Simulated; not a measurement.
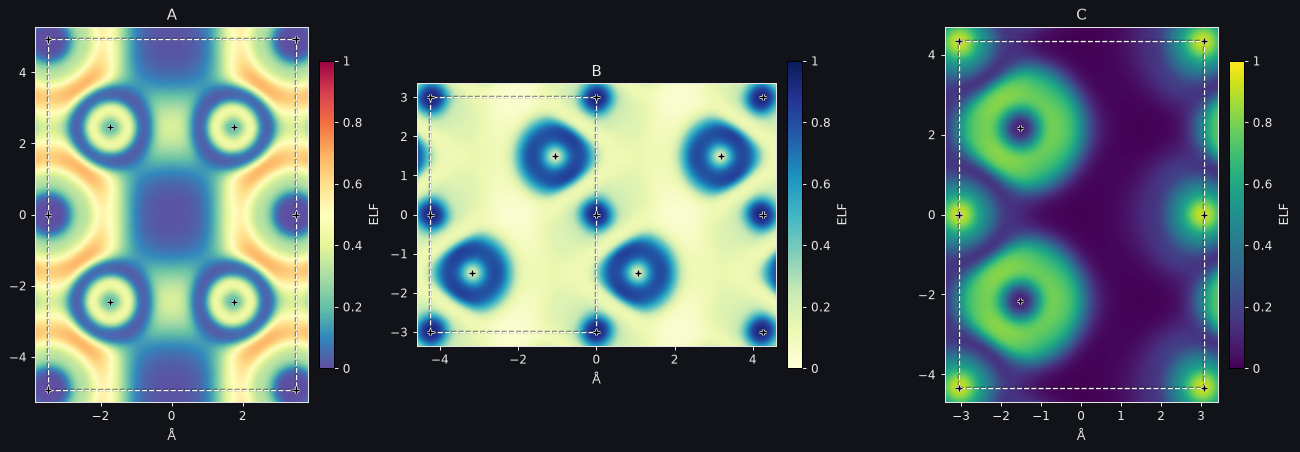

The electron localisation function of 3 systems, each on a plane through atoms (crosses mark nuclei in the plane).

Method: DFT, PBE, plane waves, PAW.

System 1: CdSe, the (110) plane of the conventional cell. Space group F-43m; started from the zincblende prototype, which need not be the ambient phase.

```yaml
crystal:
  lattice:
    - [6.13556, 0.00000, 0.00000]
    - [0.00000, 0.00000, -6.13556]
    - [0.00000, 6.13556, 0.00000]
  atoms:
    - { symbol: Cd, position: [0.50000, 0.50000, 0.00000] }
    - { symbol: Cd, position: [0.00000, 0.50000, 0.50000] }
    - { symbol: Cd, position: [0.00000, 0.00000, 0.00000] }
    - { symbol: Cd, position: [0.50000, 0.00000, 0.50000] }
    - { symbol: Se, position: [0.25000, 0.75000, 0.25000] }
    - { symbol: Se, position: [0.75000, 0.75000, 0.75000] }
    - { symbol: Se, position: [0.75000, 0.25000, 0.25000] }
    - { symbol: Se, position: [0.25000, 0.25000, 0.75000] }
```

System 2: Mg₂Sn, the (110) plane of the conventional cell. Space group Fm-3m; started from the antifluorite prototype, which need not be the ambient phase; changed on purpose from its base cell (hydrostatic strain +3.0%); computed pressure about −2 GPa in this cell.

System 3: Cu₂O, the (011) plane of the conventional cell. Space group Pn-3m; a cell that goes back to a database of computed crystals (as listed there, or changed since), not necessarily the ambient phase; started from the database structure prototype, which need not be the ambient phase; computed pressure about 4 GPa in this cell; computed without spin polarisation.

### Which map belongs to which system?

Panel A is system 2, Mg₂Sn: the plane holds Sn and Mg. Mg–Sn (3.01 Å): the ELF peaks at about 0.70 in the valence shell of Sn, 1.6 Å from its nucleus, and is about 0.65 at the midpoint. Panel B is system 3, Cu₂O: the plane holds Cu and O. Cu–O (1.84 Å): the ELF peaks at about 0.85 in the valence shell of O, 0.6 Å from its nucleus, and is about 0.25 at the midpoint; no localised pair shows between them. Panel C is system 1, CdSe: the plane holds Cd and Se. Cd–Se (2.66 Å): the ELF is about 0.40 at the midpoint.

Cost: 3 timed runs behind this (PBE single point; inputs of 2 to 6 atoms) took 0.99 to 2.4 s of wall time each, on 2 threads of AMD EPYC 7R13 (Zen 3). Launch command: `dft run input.yaml --threads 2 --pin off --max-ram 29491MiB --backend cpu --events-out ev --progress --plain --runs-dir out`. The hosts were shared with other jobs. The program was a development build.
